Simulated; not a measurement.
Start from this file.

```xyz
3
Lattice="3.7804 0.0000 0.0000 -1.8902 3.2739 0.0000 0.0000 0.0000 6.0876" Properties=species:S:1:pos:R:3 pbc="T T T"
Sn    0.0000    0.0000    0.0000
Se    1.8902    1.0913    1.5219
Se    0.0000    2.1826    4.5657
```

Q: What does this file describe?

A: Formula: SnSe2. The atoms follow space group P-3m1 (No. 164); the Bravais lattice is primitive hexagonal. Prototype: cadmium iodide (CdI₂, 1T) type. In the cell are 1 Sn, 2 Se, which makes 1 formula unit. Each Sn is bonded to six Se in an octahedral arrangement at 2.66 Å. The Se atoms are each bonded to three Sn in a trigonal pyramidal arrangement at 2.66 Å. The contacts within bonding distance build SnSe2 layers parallel to (001).

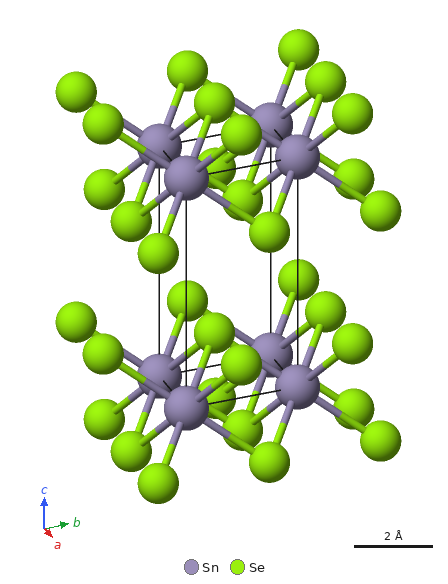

This ball-and-stick model is shown slightly off an axis. Lines trace the edges of the conventional unit cell. The bonded neighbours beyond the faces are included. Colours: tin purple, selenium green.

About the cell: it is a structure as deposited in the Crystallography Open Database, scaled to 97.6 % of the listed volume, and it is unrelaxed. An electronic-structure calculation with the program was run on it.

At this level of theory the cell isn't at rest (compressed, at 6 GPa), so its distances can differ from those at equilibrium, the more so the softer the solid.

The run behind this (3 atoms in its input) took 1.8 min (wall time) on 2 threads (processor not recorded). The program was a development build.
